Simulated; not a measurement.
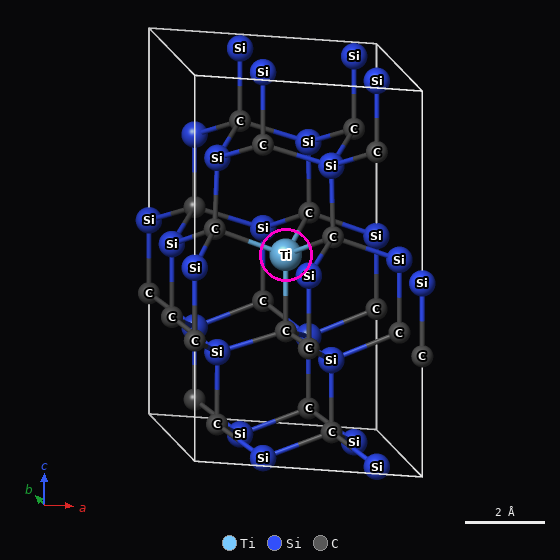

Drawn in the ball-and-stick manner and seen slightly off an axis. The supercell is outlined; an atom on or near a face, edge or corner is repeated at each equivalent position. The host is SiC, in a cell of 32 sites, and the cell carries a charge of -1. A ring marks the defect's site.

How does this supercell depart from the perfect host?

Titanium on a silicon site (a substitutional impurity). It is bonded to four C in a tetrahedral arrangement at about 2.0 Å.

Method: DFT LDA, scalar-relativistic, plane waves, PAW; plane waves up to 420 eV, a 2×2×2 grid in reciprocal space, Gaussian smearing of 0.01 eV, collinear spins.

Is there a net spin in the supercell?

Yes, a net moment of 0.2 μB per cell in this solution, though bands are partly filled on the k-mesh, so it needn't be a moment of the defect.

The atoms were relaxed in the host's cell with DFT LDA, scalar-relativistic, plane waves, PAW.

Cost: the LDA relaxation behind this (32 atoms in its input) needed 45 s on 4 threads of Intel Xeon at 2.5 GHz (Skylake/Cascade Lake), with a peak memory of 1.4 GiB. The machine was shared, and the program was a development build.
